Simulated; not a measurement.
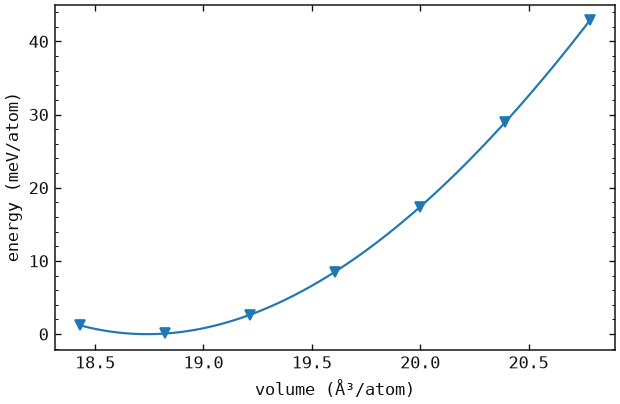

The figure shows the energy against volume.

Computed with an electronic-structure code: plane-wave DFT, no spin polarisation; energies at scaled volumes of the given cell, shape and fractions fixed, counted from the fit's minimum, third-order Birch-Murnaghan fit. Level: r2SCAN.

Question: For which of these solids was it computed?
A. Sb, Im-3m (No. 229)
B. Ge, Cmmm (No. 65)
C. AlCu₃, Fm-3m (No. 225)

Answer: B, Ge: energy from 0.09 meV/atom to 42.86 meV/atom, V0 18.74 Å³/atom, B0 73.5 GPa. The others give: AlCu₃, energy from 0.03 meV/atom to 25.03 meV/atom, V0 12.07 Å³/atom, B0 151 GPa; Sb, energy from 0.02 meV/atom to 55.20 meV/atom, V0 27.21 Å³/atom, B0 61.5 GPa.

For Ge, limits of the calculation: the atomic fractions, and in a volume scan the shape, are frozen while scaling, which makes layered, chain and framework solids too stiff.

Time and hardware: 3 timed runs behind this (r2SCAN equation of state) needed 20 to 59 s of wall time each, on 2 threads of Intel Xeon Platinum 8488C (Sapphire Rapids) or Intel Xeon at 2.5 GHz (Skylake/Cascade Lake). The hosts were shared, and the program was a development build.
